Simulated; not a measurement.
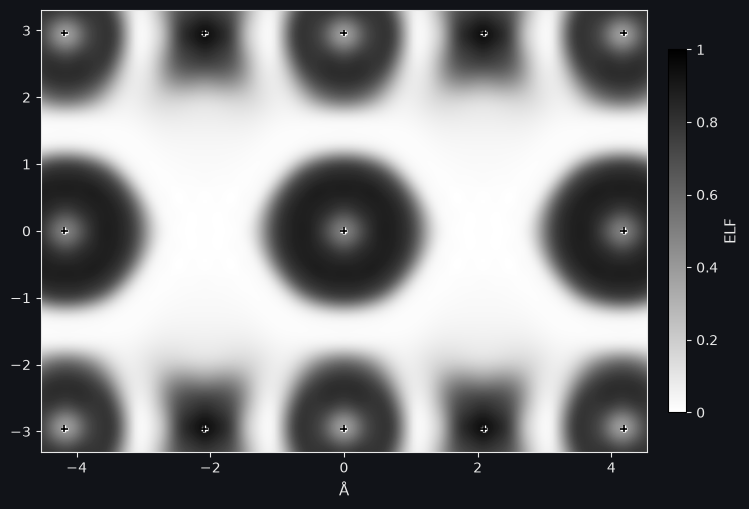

The electron localisation function on a plane through atoms (crosses mark nuclei in the plane).

Level of theory: DFT, LDA, PAW, plane waves, scalar-relativistic.

Candidates:
A. KMnF$_{3}$, a = 4.19 Å, b = 4.19 Å, c = 4.19 Å, α = 90.00°, β = 90.00°, γ = 90.00°. Space group Pm-3m; computed pressure about −15 GPa in this cell; computed without spin polarisation.
B. Ni, a = 3.54 Å, b = 3.54 Å, c = 3.54 Å, α = 90.00°, β = 90.00°, γ = 90.00°. Space group Fm-3m; computed pressure about −20 GPa in this cell; the program warned that a starting moment wasn't kept; spin-polarised, but the moments vanished.

**Which candidate gave the map?**

Candidate A: KMnF$_{3}$ on the (101̄) plane of the conventional cell, which holds F, K and Mn. Mn–F (2.09 Å): the ELF peaks at about 0.80 in the valence shell of F, 0.6 Å from its nucleus, and is about 0.05 at the midpoint; no shared electron pair shows on this line. K–F (2.96 Å): the ELF is about 0 at the midpoint (no localised pair shows between them).

Cost: of two timed runs behind this (inputs of 2 to 5 atoms), the shorter took 2.5 s of wall time and the longer 12 s, on 2 threads of Arm Neoverse N1 or Arm Neoverse V2. The hosts were shared, and the program was a development build.
